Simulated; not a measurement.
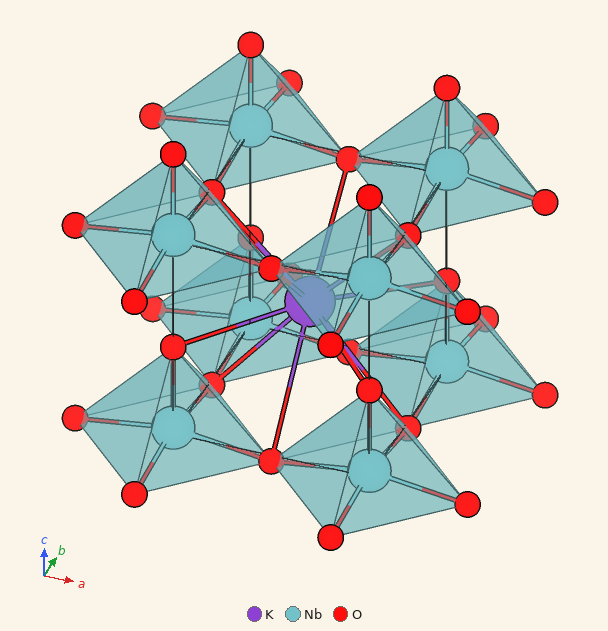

The figure gives a polyhedral picture of the atoms, viewed from a general direction. The conventional unit cell is drawn as a box. A few atoms beyond the faces are included.

KNbO$_{3}$, space group P4mm (No. 99), a = 3.95 Å, b = 3.95 Å, c = 4.35 Å, α = 90.00°, β = 90.00°, γ = 90.00°.

Run with DFT PBE, scalar-relativistic, plane waves, PAW and these settings: a kinetic-energy cutoff of 420 eV, 8×8×6 k-mesh, Gaussian smearing of 0.02 eV, no spin polarisation.

Question: Classify it as metallic or gapped, with the value.

Answer: A semiconductor at this level, with a gap of 1.65 eV.

Question: How far is the cell from zero pressure?

Answer: The computed pressure is 1.4 GPa (compressed: it would expand). The stress isn't hydrostatic: its largest component is 2.1 GPa in size.

It goes back to a structure listed in the Materials Project. Later steps of the study changed the cell or its atoms. An electronic-structure calculation with the program was run on it.

Run time: the run behind this (5 atoms in its input, 2 SCF iterations) needed 25 s on one thread of Arm Neoverse V2, with a peak memory of 0.45 GiB. The host was shared with other jobs. The program was a development build.
